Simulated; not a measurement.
Take the following structure.

```yaml
crystal:
  lattice:
    - [3.68207, 0.00000, 0.00000]
    - [-1.84103, 3.18876, 0.00000]
    - [0.00000, 0.00000, 5.84210]
  atoms:
    - { symbol: Zr, position: [0.00000, 0.00000, 0.00000] }
    - { symbol: Se, position: [0.33333, 0.66667, 0.27548] }
    - { symbol: Se, position: [0.66667, 0.33333, 0.72452] }
```

What does this file describe?

The solid is ZrSe2. The symmetry is that of P-3m1 (No. 164), on a primitive hexagonal lattice. The arrangement is known as cadmium iodide (CdI₂, 1T) type. It has 3 atoms to the cell (1 Zr, 2 Se). Each Zr atom is coordinated by six Se in an octahedral arrangement at 2.67 Å. Se is linked to three Zr in a trigonal pyramidal arrangement at 2.67 Å. Some metal-metal contacts may not be counted. The contacts within bonding distance build ZrSe2 layers parallel to (001).

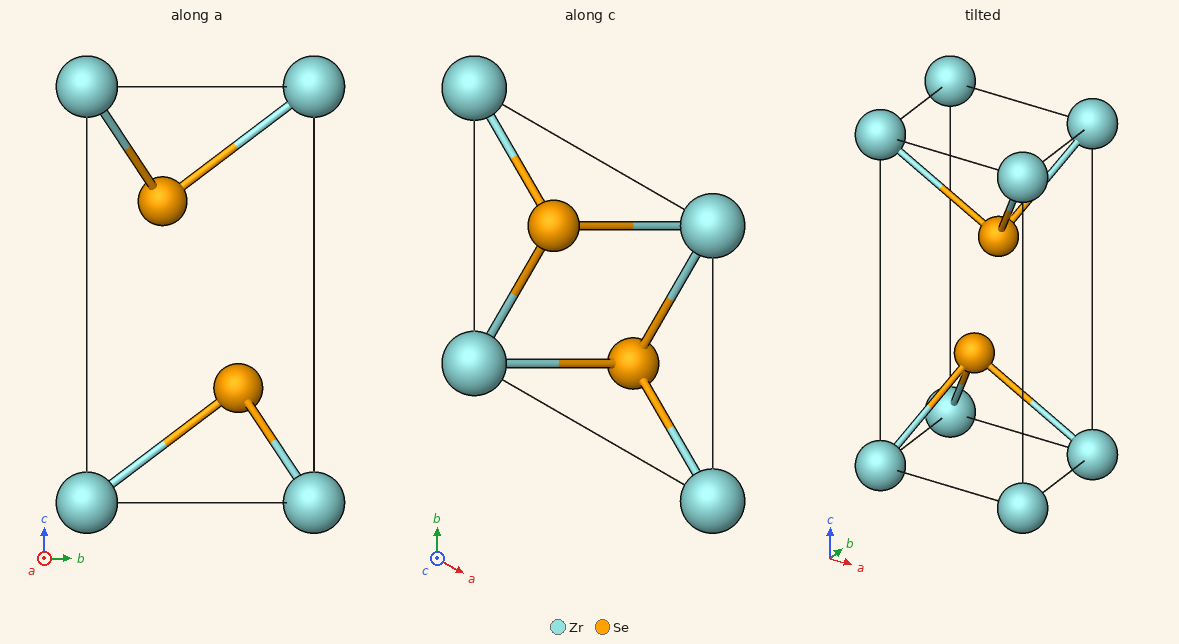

View along the a axis, along the c axis and slightly off an axis, drawn as a ball-and-stick model. The parallelepiped is the conventional unit cell. Colours: zirconium light teal, selenium orange.

It derives from a structure based on an entry of the Crystallography Open Database. It was relaxed at fixed volume with DFT PBE+D3(BJ), scalar-relativistic, plane waves, PAW.

Time and hardware: the PBE+D3(BJ) fixed-volume relaxation behind this (3 atoms in its input) took 32 s on one thread of AMD EPYC 9R45 (Zen 5). Command: `dft run input.yaml --threads 1 --pin off --max-ram 2560MiB --backend cpu --events-out ev --progress --plain --runs-dir out`. The host was shared with other jobs. The program was a development build.
